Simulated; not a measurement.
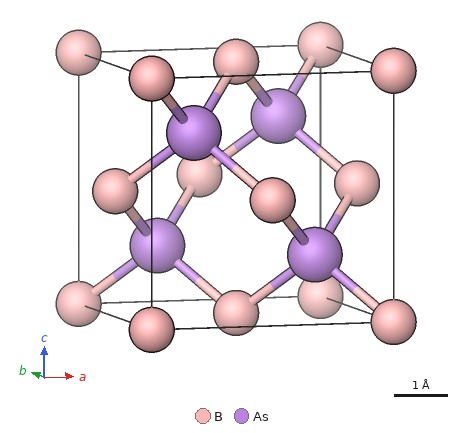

Shown here is a ball-and-stick view of the crystal, taken slightly off an axis. The outline marks the conventional unit cell. Cell: a = 4.78 Å, b = 4.78 Å, c = 4.78 Å, α = 90.00°, β = 90.00°, γ = 90.00°.

The structure was taken from a structure as deposited in the Crystallography Open Database. Earlier steps of the study may have refined or changed the cell and positions. It was run through an electronic-structure code as a DFT input.

Explain the picture.

Answer. The solid is BAs. It takes space group F-43m (No. 216) on a face-centred cubic lattice. It adopts the structure known as zinc blende (sphalerite type). There are 8 atoms in the cell: 4 B, 4 As. B is coordinated by four As in a tetrahedral arrangement at about 2.1 Å. Each As atom has four B in a tetrahedral arrangement at about 2.1 Å around it. The bonds build a three-dimensional framework.

Setup: unnamed code, DFT r2SCAN, scalar-relativistic, plane waves, PAW; 500 eV cutoff, k-points about 0.23 Å⁻¹ apart, Gaussian smearing of 0.02 eV, no spin polarisation.

What does the calculation say: metal or gapped?

Answer. A semiconductor at this level, with a gap of 1.37 eV, indirect.

What are the atomic charges by Bader's partition?

Answer. B +0.21 e; As -0.21 e.

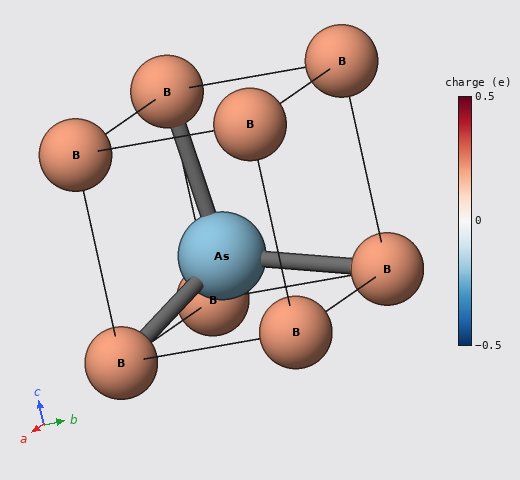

The atoms coloured by those charges. The run's cell of 2 atoms is drawn, so axes and origin can differ from the first picture.

Is this an equilibrium geometry for the method given?

Answer. Yes. All forces vanish to within 0.01 eV/Å. The pressure is 0.0 GPa, close to zero.

Run time: a run of the r2SCAN single point behind this (2 atoms in its input) took 39 s of wall time on one thread of Arm Neoverse V1, with a peak memory of 0.37 GiB. Command: `dft run input.yaml --threads 1 --pin off --max-ram 2560MiB --backend cpu --events-out ev --progress --plain --runs-dir out`. The host was shared, so the time is rough. The program was a development build.
